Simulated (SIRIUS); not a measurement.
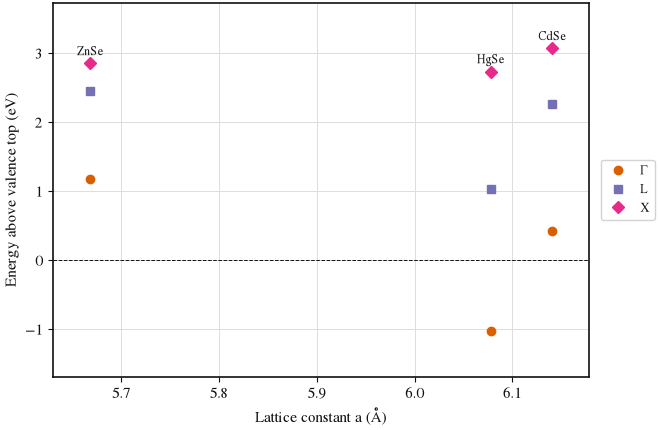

Lowest conduction level at each named k point, counted from the valence-band top at Γ, for three zincblende crystals against the lattice constant, each in its database cell. A negative value at Γ means that the s-like level, then filled, lies under the p-like triplet: the bands are inverted and there is no gap. All by SIRIUS LAPW with PBEsol, without spin-orbit coupling, no moments; potentials: all-electron FP-LAPW.

Question: How does the value at Γ change from Zn to Hg?

Answer: ZnSe 1.17, CdSe 0.42 and HgSe −1.04 eV: it falls at each step to the heavier element.

```csv
compound,a (Å),k mesh,Γ (eV),L (eV),X (eV)
ZnSe,5.668,8×8×8,1.17,2.45,2.85
HgSe,6.078,8×8×8,−1.04,1.03,2.73
CdSe,6.141,8×8×8,0.42,2.25,3.06
```

Spin-orbit coupling is left out, which matters for Hg and Se. LDA, GGA and most meta-GGA functionals understate gaps. The usual form of CdSe is wurtzite, though both occur. The cells aren't all at rest for this functional, so they lie at different pressures.

Time and hardware: 3 timed runs behind this (PBEsol single point; inputs of 2 atoms) needed 53 to 94 s of wall time each, on one thread of Arm Neoverse V2 or Intel Xeon Platinum 8488C (Sapphire Rapids). The hosts were shared with other jobs.
